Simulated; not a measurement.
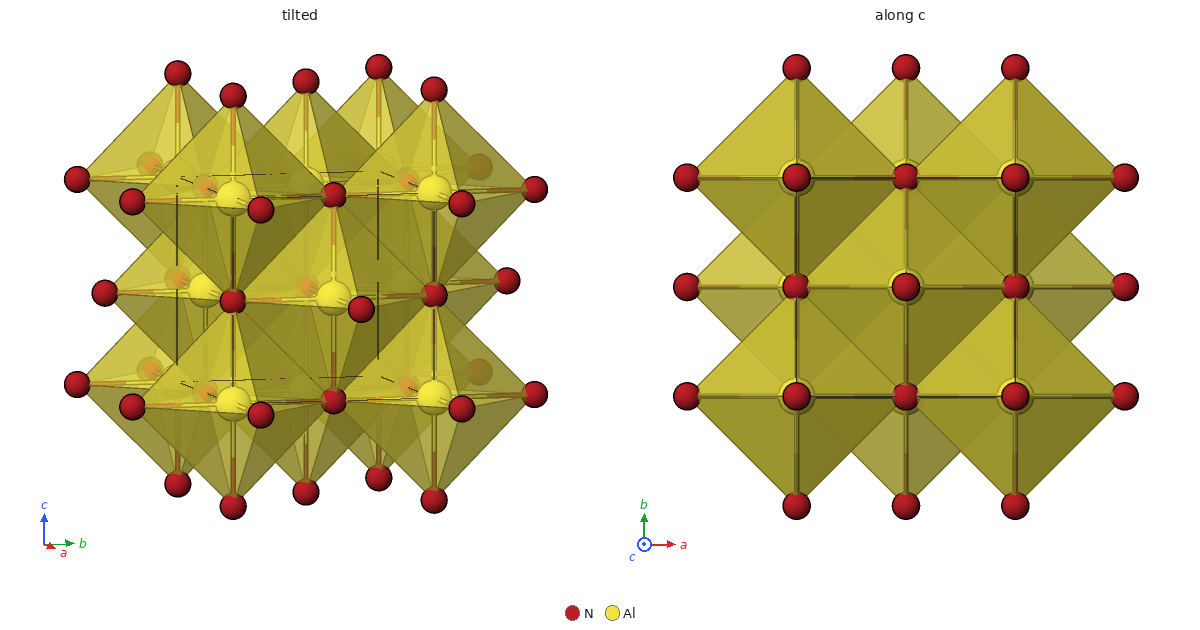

The figure gives a polyhedral picture of the atoms, viewed slightly off an axis and along the c axis. Atoms at the boundary of the drawn cell (a repeat of the simulation cell) (the box) are drawn once for each face, edge or corner they touch. A few atoms beyond the faces are included.

Description:

Chemical formula AlN. Strictly the space group is I4/mmm (No. 139, within 0.01 Å). It is a distorted form of a face-centred cubic structure, space group Fm-3m (No. 225) within 0.25 Å: rock salt (NaCl type). The cell holds 8 atoms (4 Al, 4 N), Z = 4. The polyhedra are AlN6 octahedra; they share corners and edges. The neighbours of N are six Al in an octahedral arrangement. Around each Al lie six N in an octahedral arrangement. The bonds build a three-dimensional framework.

The structure was taken from a structure as deposited in the Crystallography Open Database. The cell was then strained or its atoms displaced on purpose. A calculation with the program used it as input.

At this level of theory the cell isn't at rest (compressed, at 6 GPa), so its distances can differ from those at equilibrium, the more so the softer the solid.

The run behind this (2 atoms in its input) took 2.2 s (wall time) on one thread of Arm Neoverse V2, with a peak memory of 0.31 GiB. The command was `dft run input.yaml --threads 1 --pin off --max-ram 3072MiB --backend cpu --events-out ev --progress --plain --runs-dir out`. The host was shared with other jobs. The program was a development build.
